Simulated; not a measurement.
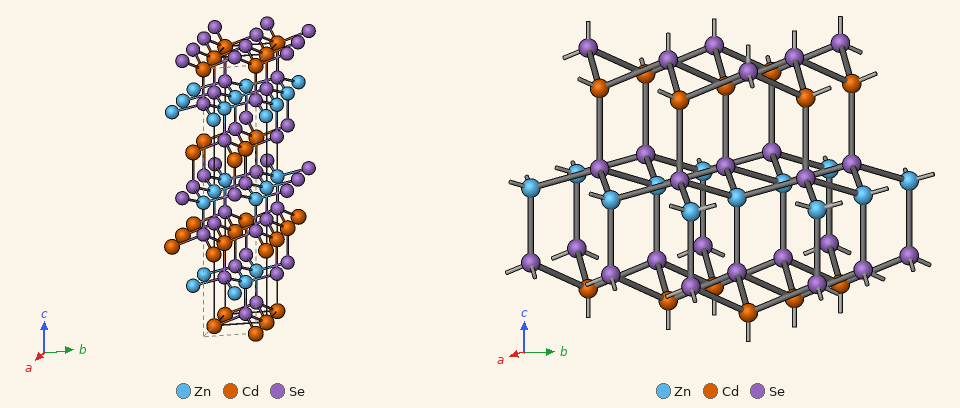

Left: the structure. Right: its underlying net. Nodes are coloured by element. Edges to nodes outside the piece are drawn as stubs.

The compound is ZnCdSe2 (space group R3m, No. 160), taken as the end point of a relaxation with DFT PBE+D3(BJ), scalar-relativistic, plane waves, PAW.

Bonds are taken as Cd–Se below 3 Å and Se–Zn below 2.8 Å. Atoms with one bond or none are removed and atoms with two bonds are replaced by edges, until no such atom is left.

The result is a uninodal 4-connected, three-periodic net: Zn, Cd and Se are 4-connected nodes. It is the dia net, known from diamond, zinc blende and cristobalite. It is a single net, without interpenetration.

| node | links | point symbol | coordination sequence |
| --- | --- | --- | --- |
| Zn, Cd and Se | 4 | 6^6 | 4 12 24 42 64 92 124 162 204 252 |

Run time: the PBE+D3(BJ) cell relaxation behind this (4 atoms in its input) took 80 s (wall time) on one thread of Intel Xeon 6975P-C (Granite Rapids). The host was shared with other jobs. The program was a development build.
